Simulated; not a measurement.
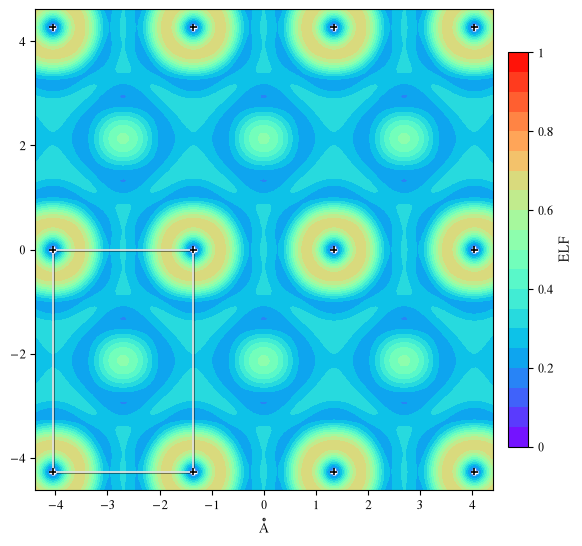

The electron localisation function on a plane through atoms (crosses mark nuclei in the plane).

These are results of an electronic-structure code, DFT PBE+D3(BJ), scalar-relativistic, plane waves, PAW, not measurements.

Candidates:
A. Ru, a = 2.70 Å, b = 2.70 Å, c = 4.27 Å, α = 90.00°, β = 90.00°, γ = 120.00°. Space group P6₃/mmc; computed without spin polarisation.
B. Ru₃₂N (slab), a = 5.40 Å, b = 8.53 Å, c = 26.79 Å, α = 90.00°, β = 90.00°, γ = 90.00°. Relaxed with some atoms or directions held in place (force components of up to 0.8 eV/Å remain); computed without spin polarisation.

Q: Which system is this?

A: Candidate A: Ru on the (010) plane of the conventional cell, which holds Ru. Ru–Ru (2.70 Å): the ELF is about 0.30 at the midpoint.

Of two timed runs behind this, the shorter needed 15 s of wall time and the longer 16 min, on 2 to 8 threads of Intel Xeon Platinum 8259CL (Skylake/Cascade Lake) or Intel Xeon at 2.5 GHz (Skylake/Cascade Lake). Shared hosts; development build.
